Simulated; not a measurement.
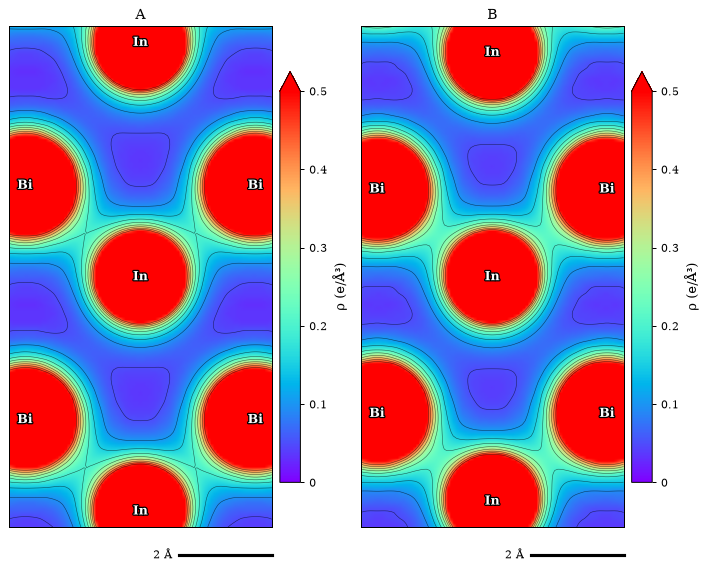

InBi. The valence pseudo-density of two cells that differ in size and shape, on the (010) plane of each (indices in the axes of the calculation cell), at one length scale and on one colour scale; one has 29.8 and the other 31.2 Å³ an atom.

Computed with an electronic-structure code, DFT PBE, scalar-relativistic, plane waves, PAW.

Question: Which is the denser cell? Describe the effect of the change.

Answer: Panel B is the smaller cell, by 5 % in volume. From the larger cell to the smaller, In–Bi goes from 3.17 to 3.12 Å, and the density at its midpoint from 0.2 to 0.22 e/Å³; the pressure goes from 0.0 to 2.1 GPa.

Timing: of two timed runs behind this (inputs of 4 atoms), the shorter took 31 s of wall time and the longer 2.4 min, on one thread of Arm Neoverse V2. The hosts were shared with other jobs. The program was a development build.
